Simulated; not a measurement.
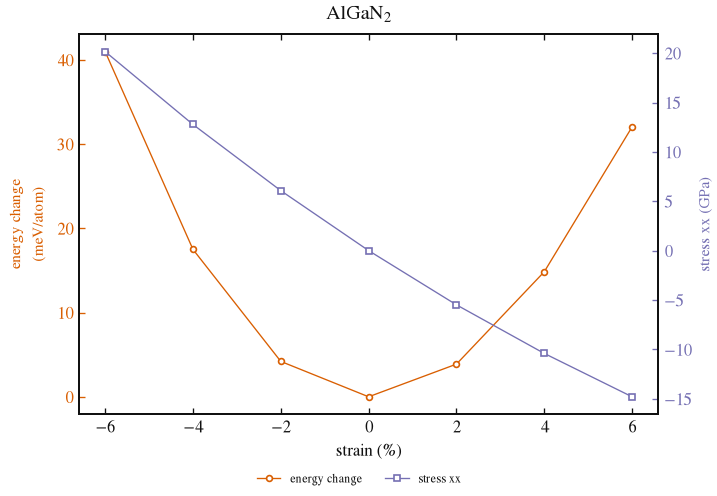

The figure shows the energy change and stress xx against strain for AlGaN₂, space group P-4m2 (No. 115).

Cell as given: a = 3.168 Å, b = 3.168 Å, c = 4.463 Å, α = 90.00°, β = 90.00°, γ = 90.00°; 4 atoms.

Computed with an electronic-structure code: energy, stress and cell of a relaxed crystal along a series of strains, atoms and what the cell freedom names relaxed within the symmetry; stress is positive in compression; plane waves with PAW datasets, Γ-centred k mesh; energies extrapolated to zero smearing. Level: PBE, no spin polarisation.

- wave cutoff: 420 eV
- k mesh: 8×8×6
- occupations: Gaussian
- smearing width: 0.02 eV
- strain kind: uniaxial along a
- cell freedom: lengths b and c free, angles held

Question: Is the starting structure at a minimum along this coordinate?

Answer: Yes: the energy rises on both sides of the starting structure, which is therefore a minimum along this path.

Question: Read off the course of the stress xx.

Answer: It falls from 20.16 GPa at strain −6 % to −14.79 GPa at 6 %, and changes sign near 0 %.

Wall time of the runs with 4 atoms in the input: PBE single point, 2 s; PBE cell relaxation (6 runs), 26 to 37 s each. They ran on one thread of Intel Xeon 6975P-C (Granite Rapids). The times give a sense of scale, and aren't a controlled comparison. The hosts were shared, so the times are rough. The program was a development build.
